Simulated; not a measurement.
Cell and atoms:

```yaml
crystal:
  lattice:
    - [6.23109, 0.00000, 0.00000]
    - [0.00000, 6.23109, 0.00000]
    - [0.00000, 0.00000, 6.23109]
  atoms:
    - { symbol: Ga, position: [0.00000, 0.00000, 0.00000] }
    - { symbol: Sb, position: [0.25000, 0.25000, 0.75000] }
    - { symbol: Ga, position: [0.00000, 0.50000, 0.50000] }
    - { symbol: Sb, position: [0.25000, 0.75000, 0.25000] }
    - { symbol: Ga, position: [0.50000, 0.00000, 0.50000] }
    - { symbol: Sb, position: [0.75000, 0.25000, 0.25000] }
    - { symbol: Ga, position: [0.50000, 0.50000, 0.00000] }
    - { symbol: Sb, position: [0.75000, 0.75000, 0.75000] }
```

Question: What crystal do these data define?

Answer: The stoichiometry is GaSb. It is face-centred cubic, space group F-43m (No. 216). The structure is of the kind named zinc blende (sphalerite type). It has 8 atoms to the cell (4 Ga, 4 Sb). Each Ga has four Sb in a tetrahedral arrangement at 2.70 Å. Around each Sb lie four Ga in a tetrahedral arrangement at 2.70 Å. The bonds build a three-dimensional framework.

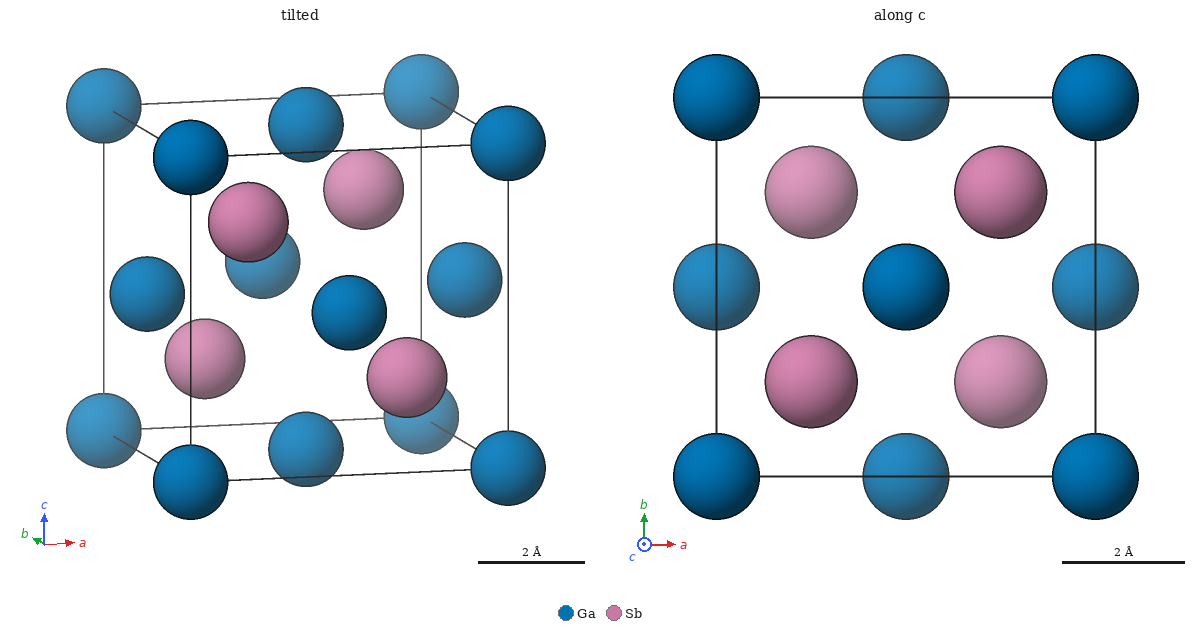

A spheres-only rendering, viewed slightly off an axis and along the c axis. The wireframe shows the conventional unit cell. Colours: gallium blue, antimony pink.

The structure comes from a structure as deposited in the Crystallography Open Database. The cell was then strained or its atoms displaced on purpose. It was the input of a calculation with the program.

Run time: a run of the PBEsol single point behind this (2 atoms in its input) needed 7.4 s on one thread of Arm Neoverse V1, with a peak memory of 0.38 GiB. Launch command: `dft run input.yaml --threads 1 --pin off --max-ram 2560MiB --backend cpu --events-out ev --progress --plain --runs-dir out`. The host was shared, and the program was a development build.
